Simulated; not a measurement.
# C: one change and its effect

System: C (R-3m, 2 atoms in the cell).
Method of the first run: DFT LDA, scalar-relativistic, plane waves, PAW, no spin polarisation.

The structure derives from an entry of the Crystallography Open Database. Text and figures count atoms from 1; the logs count them from 0 in places.

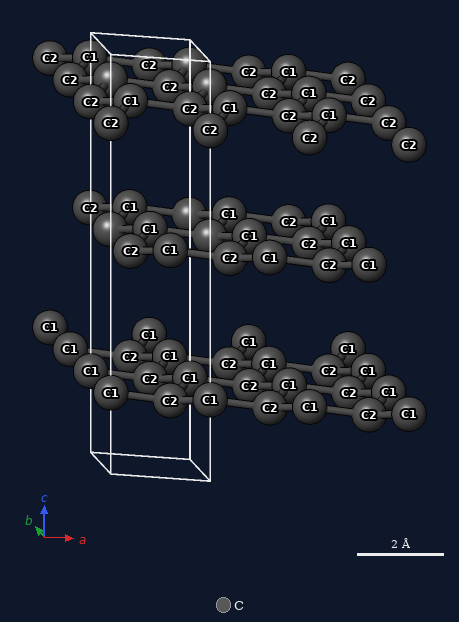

Fig. 1: The structure as given in the input (ball-and-stick view of the cell 3 times as large as that of the calculation, set on its symmetry axes, repeated 3 × 3 × 1, seen slightly off an axis; atoms are numbered from 1 in the order of the input).

The input, the first run:
```yaml
crystal:
  lattice:
    - [1.2280263465, 0.7090013417, 3.3470108394]
    - [-1.2280263465, 0.7090013417, 3.3470108394]
    - [0.0, -1.4180026834, 3.3470108394]
  atoms:
    - { symbol: C, position: [0.1938774055, 0.1938774055, 0.1938774055] }
    - { symbol: C, position: [0.836, 0.836, 0.836] }
basis:
  ecutwfc: 420
kpoints:
  mp_grid: { grid: [12, 12, 12] }
hamiltonian:
  xc: lda
scf:
  occupations: { method: gaussian, width: 0.05 }
output:
  forces: true
  stress: true
  eigenvalues: true
```

Command:
```bash
dft run input.yaml --threads 1 --pin off --max-ram 2560MiB --backend cpu --events-out ev --progress --plain --runs-dir out
```

Hardware: 1 thread of Intel Xeon @ 2.50GHz (Skylake/Cascade Lake), 189 GiB of memory available, shared host.

Output, shortened to warnings, some set-up lines, iterations and results (the first run):
```
Basis set: ecut = 420 eV, 329 PW (Γ), FFT grids on a1−a3, a2−a3, a3
Symmetry: 12 space group operations
k-points: 189 of 1728
Initial density: superposition of atomic densities (neutral atoms: chi_scale 0, normalization atom), corrected by the library's trained network
[...]
SCF iter   1: F=—  HF=-485.426525 eV  |F-HF|=—  |Δ(HF+E_count)|=         —  Δρ=5.68e-3  dr2=1.61e-3  ethr=1.77e-3  ⟨swp⟩=4.7  Hψ=9821  notcnv=0
SCF iter   2: F=—  HF=-485.426385 eV  |F-HF|=—  |Δ(HF+E_count)|=   1.40e-4  Δρ=2.67e-3  dr2=3.58e-4  ethr=2.01e-5  ⟨swp⟩=2.0  Hψ=3632  notcnv=0
SCF iter   3: F=—  HF=-485.426321 eV  |F-HF|=—  |Δ(HF+E_count)|=   6.46e-5  Δρ=2.91e-4  dr2=1.69e-5  ethr=4.47e-6  ⟨swp⟩=2.0  Hψ=2188  notcnv=0
SCF iter   4: F=—  HF=-485.426313 eV  |F-HF|=—  |Δ(HF+E_count)|=   7.38e-6  Δρ=1.14e-4  dr2=2.68e-6  ethr=2.11e-7  ⟨swp⟩=1.9  Hψ=1954  notcnv=0
SCF iter   5: F=-485.426312 eV  HF=-485.426312 eV  |F-HF|=4.59e-8  |Δ(HF+E_count)|=   1.16e-6  Δρ=1.96e-5  dr2=6.36e-8  ethr=3.35e-8  ⟨swp⟩=2.1  Hψ=2176  notcnv=0
SCF iter   6: F=-485.426312 eV  HF=-485.426312 eV  |F-HF|=3.70e-9  |Δ(HF+E_count)|=   2.73e-8  Δρ=5.72e-6  dr2=5.17e-9  ethr=7.96e-10  ⟨swp⟩=2.7  Hψ=5460  notcnv=0
SCF 1 converged in 6 iterations: F = -485.426312 eV  dr2 = 5.17e-9
SCF converged after 6 iterations
Free energy (F): -485.426312 eV
Harris-Foulkes:  -485.426312 eV  (|F-HF|=3.70e-9)
Internal energy: -485.426312 eV  (E = F + TS)
E sigma→0 (E₀):  -485.426312 eV
Fermi energy:    6.652831 eV
--- Per-component energies (eV) ---
  E_band       = -16.149990
  E_kinetic    = 180.354237
  E_local      = -295.239371  (includes V_loc(G=0)·N_el)
  E_nonlocal   = 56.723774
  E_hartree    = 87.387901
  E_xc         = -94.751170
  E_vxc        = -117.780113  (∫ρ·V_xc dr)
  E_paw        = -183.490886  (= ΣΔE_a)
  E_vpaw       = -14.983219  (= ΣTr[D̂ρ^β])
  E_aug_tail   = 0.000016  (compensation charges beyond the density's cutoff)
  E_ewald      = -236.536479
  E_core_change = 0.125665  (= ΣΔE_core)
  E_smearing   = -0.000000  (= −TS)
  E_closure    = -0.000000  (closes the sum)
  Σ components = -485.426312   (vs F -485.426312, Δ=0.00e0)
--- Forces (eV/Å), atoms counted from 1 ---
  atom   1  C      0.00000000     0.00000000    -4.34071308
  atom   2  C      0.00000000    -0.00000000     4.34071308
  max |Σ_I F_I| component: 0.00e0 eV/Å
--- Stress (GPa, compression-positive) ---
       -6.332618       0.000000      -0.000000
        0.000000      -6.332618      -0.000000
       -0.000000      -0.000000     -10.323031
  P = ⅓ Tr σ = -7.6628 GPa (-76.628 kbar)
```

The second run used a changed input.

The two runs side by side:

```csv
quantity,the first run,the second run
outcome,converged,converged
free energy per atom (eV),−242.7132,−242.4686
gap on the mesh (eV),0.36,0.00
pressure (GPa),−7.66,0.42
largest force (eV/Å),4.341,7.216
SCF iterations,6,6
irreducible k-points,189,868
plane waves at Γ,329,329
wall time (shared host),4 s,21 s
```

What was changed in the input?

The change (lines with − go, lines with + come):
```diff
-    - { symbol: C, position: [0.1938774055, 0.1938774055, 0.1938774055] }
+    - { symbol: C, position: [0.1257586468, 0.2121297719, 0.2437437978] }
```

With the same functional and potentials, the second run lies 244.6 meV per atom higher. The gap of 0.36 eV on the mesh closes. The pressure goes from −7.66 to 0.42 GPa. The largest force goes from 4.341 to 7.216 eV/Å. The number of SCF iterations is the same. The irreducible k-points go from 189 to 868. On the same kind of shared host the second run took about 5.1 times as long.

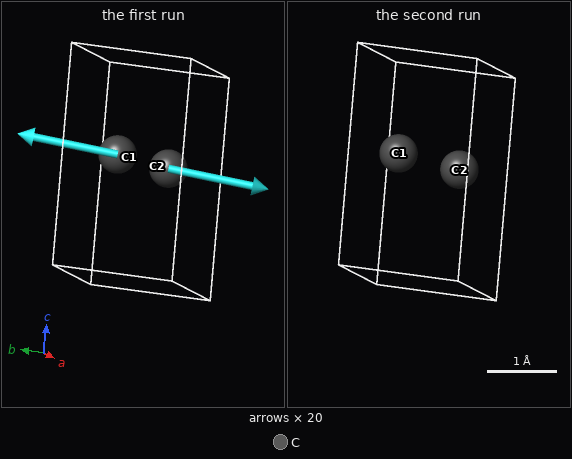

Fig. 2: The two input geometries at one scale (ball-and-stick view of the reduced cell, seen at an oblique angle). The teal arrows on the first give the shifts of the atoms relative to the cell, magnified 20 times. The largest moves, 0.075 Å, are those of C1 and C2. The cell stays as it was. Among the contacts that change: C1–C2 1.439 → 1.583 Å.

Output, shortened to warnings, some set-up lines, iterations and results (the second run):
```
Basis set: ecut = 420 eV, 329 PW (Γ), FFT grids on a1−a3, a2−a3, a3
Symmetry: 2 space group operations
k-points: 868 of 1728
Initial density: superposition of atomic densities (neutral atoms: chi_scale 0, normalization atom), corrected by the library's trained network
[...]
SCF iter   1: F=—  HF=-484.937537 eV  |F-HF|=—  |Δ(HF+E_count)|=         —  Δρ=6.16e-3  dr2=2.07e-3  ethr=1.77e-3  ⟨swp⟩=4.4  Hψ=44945  notcnv=0
SCF iter   2: F=—  HF=-484.937356 eV  |F-HF|=—  |Δ(HF+E_count)|=   1.81e-4  Δρ=3.35e-3  dr2=6.63e-4  ethr=2.58e-5  ⟨swp⟩=1.9  Hψ=15893  notcnv=0
SCF iter   3: F=—  HF=-484.937215 eV  |F-HF|=—  |Δ(HF+E_count)|=   1.41e-4  Δρ=4.19e-4  dr2=3.86e-5  ethr=8.29e-6  ⟨swp⟩=1.0  Hψ=6944  notcnv=0
SCF iter   4: F=—  HF=-484.937200 eV  |F-HF|=—  |Δ(HF+E_count)|=   1.50e-5  Δρ=1.29e-4  dr2=3.67e-6  ethr=4.83e-7  ⟨swp⟩=2.6  Hψ=10263  notcnv=0
SCF iter   5: F=-484.937199 eV  HF=-484.937199 eV  |F-HF|=3.54e-8  |Δ(HF+E_count)|=   8.82e-7  Δρ=2.33e-5  dr2=5.82e-8  ethr=4.58e-8  ⟨swp⟩=2.4  Hψ=10369  notcnv=0
SCF iter   6: F=-484.937199 eV  HF=-484.937199 eV  |F-HF|=3.99e-9  |Δ(HF+E_count)|=   2.24e-8  Δρ=7.15e-6  dr2=6.14e-9  ethr=7.27e-10  ⟨swp⟩=2.7  Hψ=24751  notcnv=0
SCF 1 converged in 6 iterations: F = -484.937199 eV  dr2 = 6.14e-9
SCF converged after 6 iterations
Free energy (F): -484.937199 eV
Harris-Foulkes:  -484.937199 eV  (|F-HF|=3.99e-9)
Internal energy: -484.936991 eV  (E = F + TS)
E sigma→0 (E₀):  -484.937095 eV
Entropy (-TS):   -0.000208 eV (-0.104 meV/atom)
Fermi energy:    6.590276 eV
--- Per-component energies (eV) ---
  E_band       = -16.563390
  E_kinetic    = 181.222309
  E_local      = -298.299969  (includes V_loc(G=0)·N_el)
  E_nonlocal   = 57.272150
  E_hartree    = 88.158315
  E_xc         = -94.882828
  E_vxc        = -117.941899  (∫ρ·V_xc dr)
  E_paw        = -183.624602  (= ΣΔE_a)
  E_vpaw       = -15.131539  (= ΣTr[D̂ρ^β])
  E_aug_tail   = 0.000022  (compensation charges beyond the density's cutoff)
  E_ewald      = -234.908052
  E_core_change = 0.125665  (= ΣΔE_core)
  E_smearing   = -0.000208  (= −TS)
  E_closure    = 0.000000  (closes the sum)
  Σ components = -484.937199   (vs F -484.937199, Δ=0.00e0)
--- Forces (eV/Å), atoms counted from 1 ---
  atom   1  C      3.64758459     4.95195042    -3.77422503
  atom   2  C     -3.64758459    -4.95195042     3.77422503
  max |Σ_I F_I| component: 0.00e0 eV/Å
--- Stress (GPa, compression-positive) ---
       -4.098431      -6.627964       8.330769
       -6.627964      14.500565      11.238704
        8.330769      11.238701      -9.155681
  P = ⅓ Tr σ = 0.4155 GPa (4.155 kbar)
```

For the first run: The cell is under a tension of 7.7 GPa at this level, so it is not at its volume of zero pressure.
